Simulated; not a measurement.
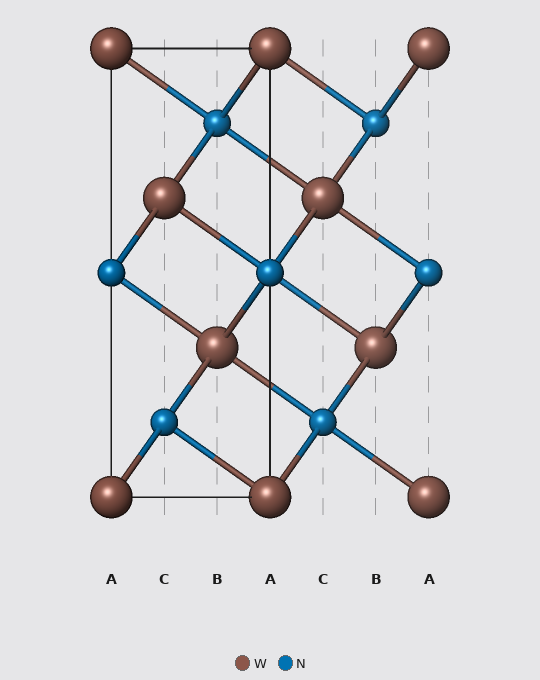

Projection along an edge of the hexagonal mesh, stacking direction [111] upwards. The dashed lines mark the three columns A (0, 0), B (1/3, 2/3) and C (2/3, 1/3). The box is the hexagonal cell of the face-centred cubic lattice. The sequence starts with the first layer at or above the cell's origin.

WN (space group Fm-3m, No. 225). Coordinates: coordinates from a relaxation with DFT PBE, scalar-relativistic, plane waves, PAW.

Q: Give the sequence of layers in one repeat, with element and column.

A: W(A) – N(C) – W(B) – N(A) – W(C) – N(B) (six layers in 7.54 Å).

Q: How are the N layers alone stacked?

A: N layers alone: CAB, the cubic close-packed type.

Q: Which positions between or in the N layers do the other atoms fill?

A: W: three octahedral sites, counted in one hexagonal cell.

Heights of the layers:

```tsv
layer	atoms (column)	height (Å)	to next (Å)
1	W(A)	0.00	1.26
2	N(C)	1.26	1.26
3	W(B)	2.51	1.26
4	N(A)	3.77	1.26
5	W(C)	5.03	1.26
6	N(B)	6.28	1.26
```

Run time: the PBE cell relaxation behind this (2 atoms in its input) needed 13 s of wall time on one thread of Arm Neoverse V1. Command: `dft run input.yaml --threads 1 --pin off --max-ram 2560MiB --backend cpu --events-out ev --progress --plain --runs-dir out`. The host was shared with other jobs. The program was a development build.
